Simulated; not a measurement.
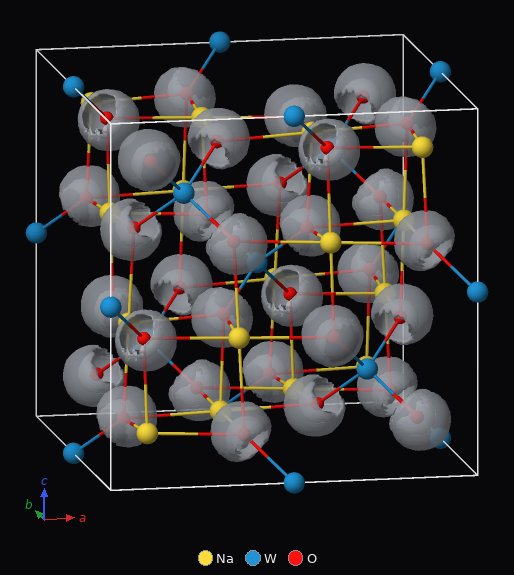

Na2WO4. Isosurface of the ELF at 0.8 (grey), seen slightly off an axis. Core shells and regions of very low density are left out. Sticks mark near contacts.

Space group Fd-3m.

Theory: DFT PBEsol, scalar-relativistic, plane waves, PAW.

Input

```
crystal:
  lattice:
    - [0.0, 4.56487, 4.56487]
    - [4.56487, 0.0, 4.56487]
    - [4.56487, 4.56487, 0.0]
  atoms:
    - { symbol: Na, position: [0.625, 0.625, 0.625] }
    - { symbol: Na, position: [0.125, 0.625, 0.625] }
    - { symbol: Na, position: [0.625, 0.625, 0.125] }
    - { symbol: Na, position: [0.625, 0.125, 0.625] }
    - { symbol: W, position: [0.0, 0.0, 0.0] }
    - { symbol: W, position: [0.25, 0.25, 0.25] }
    - { symbol: O, position: [0.887246, 0.887246, 0.887246] }
    - { symbol: O, position: [0.911738, 0.362754, 0.362754] }
    - { symbol: O, position: [0.887246, 0.887246, 0.338262] }
    - { symbol: O, position: [0.362754, 0.911738, 0.362754] }
    - { symbol: O, position: [0.338262, 0.887246, 0.887246] }
    - { symbol: O, position: [0.362754, 0.362754, 0.362754] }
    - { symbol: O, position: [0.887246, 0.338262, 0.887246] }
    - { symbol: O, position: [0.362754, 0.362754, 0.911738] }
basis:
  ecutwfc: 420
kpoints:
  mp_grid: { grid: [4, 4, 4] }
hamiltonian:
  xc: pbesol
scf:
  occupations: { method: gaussian, width: 0.02 }
output:
  forces: true
  stress: true
  eigenvalues: true
  write_density: true
  write_potential: true
  elf: true
  volumetric_format: npy
relax:
  adjacent_minimum: "off"
  f_tol: 0.005
  max_steps: 80
  cell: { stress_tol: 0.05 }
```

Launched as:

```sh
dft run input.yaml --threads 4 --pin off --max-ram 10240MiB --backend cpu --events-out ev --progress --plain --runs-dir out
```

Below, planes, directions and counts refer to the conventional cell (a = 9.11 Å, b = 9.11 Å, c = 9.11 Å, α = 90.00°, β = 90.00°, γ = 90.00°).

The fields are those of the relaxed geometry.

Q: Identify the bonds, lone pairs and shells in this picture.

A: At this value the surface marks out 32 regions wrapped around O (the valence shell of each), counted in one cell of 56 atoms. Regions shared between cells count once. Profiles from the grid: W–O (1.79 Å): the ELF peaks at about 0.75 in the valence shell of O, 0.5 Å from its nucleus, and drops to about 0.30 between the two atoms. Na–O (2.39 Å): the ELF peaks at about 0.85 in the valence shell of O, 0.6 Å from its nucleus, and is about 0.10 at the midpoint (an ionic contact with no shared pair).

A run of the PBEsol cell relaxation behind this (14 atoms in its input) took 9.1 s (wall time) on 4 threads of Arm Neoverse V1, with a peak memory of 0.65 GiB. The host was shared with other jobs. The program was a development build.
